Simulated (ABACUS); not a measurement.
# Geometry relaxation of TaN (part 3 of 3)

Continued. System: TaN (Fm-3m, 2 atoms in the cell). Method: Kohn-Sham DFT of a periodic cell, PBE, PseudoDojo NC SR 0.4.1 PBE standard, no spin polarisation (ABACUS 3.10.1); cutoff 1360.57 eV, 9×9×9 k-mesh, fermi-dirac of 0.05 eV. The structure derives from a Materials Project entry.

Geometry of the input (Å; fractional positions):
```
-2.2113  0.0000  2.2113
0.0000  2.2113  2.2113
-2.2113  2.2113  0.0000
Ta 0.5000  0.5000  0.5000
N  0.0000  0.0000  0.0000
```

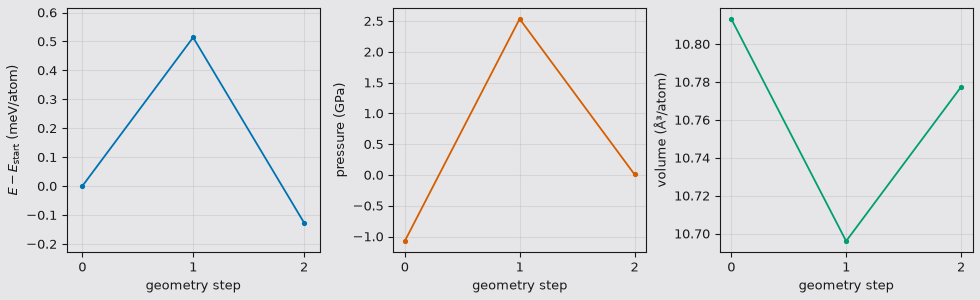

*Progress of the relaxation, step by step (steps are counted from 0).*

The energy falls by 0.1 meV per atom in 2 geometry steps. All forces vanish by symmetry, so only the cell relaxes. Pressure: −1.07 GPa at the start and 0.01 GPa at the end. The atoms keep their places relative to the cell (all moves are under 0.005 Å). 

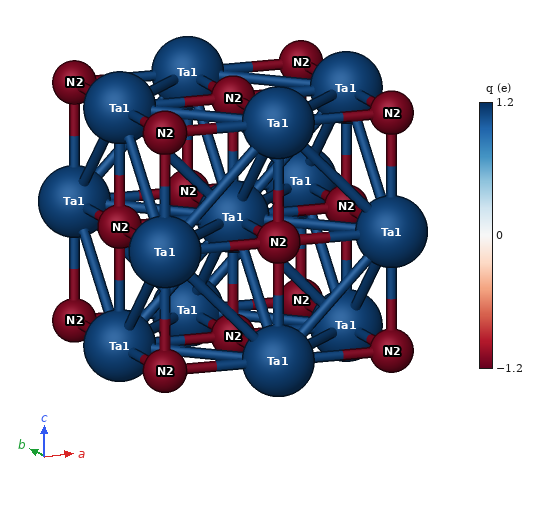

*Mulliken charges, as the colour of each atom (ball-and-stick view of the cell 4 times as large as that of the calculation, set on its symmetry axes, seen slightly off an axis; atoms are numbered from 1 in the order of the input).*

By element: Ta +1.10 and N −1.10 e.

Key numbers

```tsv
quantity	value
outcome	converged
space group (tolerance 0.01 Å)	Fm-3m (225)
electrons treated	18
free energy	−2055.4925 eV
Fermi energy	21.137 eV
pressure	0.01 GPa
final volume	21.55 Å³
largest force (length of the vector) at the end	under 0.001 eV/Å
final cell	a = 3.124 Å, b = 3.124 Å, c = 3.124 Å, α = 60.00°, β = 60.00°, γ = 60.00°
wall time	22 s (CPU time 89 s)
peak memory	0.56 GiB
```

Remarks

Points of doubt noted for this run: home made orbitals. Spin–orbit coupling is left out, which matters for Ta.

Hardware: 4 MPI ranks of Intel Xeon Platinum 8488C (Sapphire Rapids). The host was shared with other jobs.
